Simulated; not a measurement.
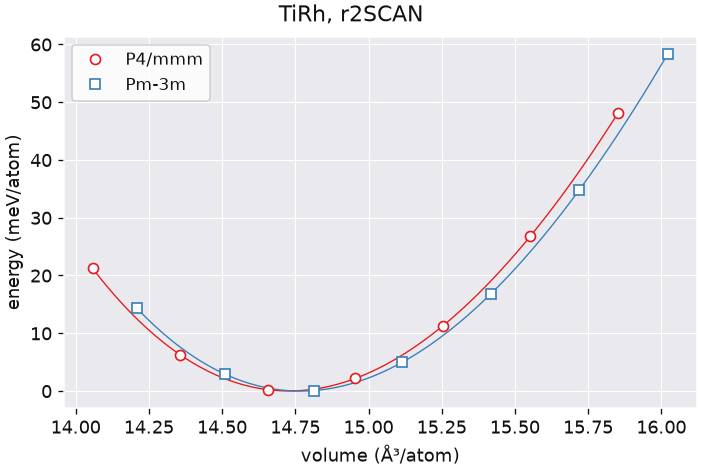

Computed with an electronic-structure code: plane-wave DFT, no spin polarisation; energies at scaled volumes of the given cell, shape and fractions fixed, counted from the fit's minimum, third-order Birch-Murnaghan fit. Level: r2SCAN.

```csv
setting,value
occupations,Fermi–Dirac
smearing width,0.05 eV
potentials,built-in PAW
wave cutoff,500 eV
density cutoff,2000 eV
```

Energy against volume, with one curve for each structure, for TiRh. Each energy curve has its own zero, so the curves don't rank the structures.

Settings that differ: P4/mmm: k mesh 9×9×8; Pm-3m: k mesh 9×9×9.

The fitted equilibrium volumes, smallest first, are P4/mmm 14.728, Pm-3m 14.767 Å³/atom. The fitted bulk moduli, smallest first, are Pm-3m 203.2, P4/mmm 205.1 GPa.

Keep in mind: the atomic fractions, and in a volume scan the shape, are frozen while scaling, which makes layered, chain and framework solids too stiff.

Timing: of two timed runs behind this (r2SCAN equation of state; inputs of 2 atoms), the shorter took 36 s of wall time and the longer 72 s, on 2 threads of Intel Xeon at 2.5 GHz (Skylake/Cascade Lake). The hosts were shared, and the program was a development build.
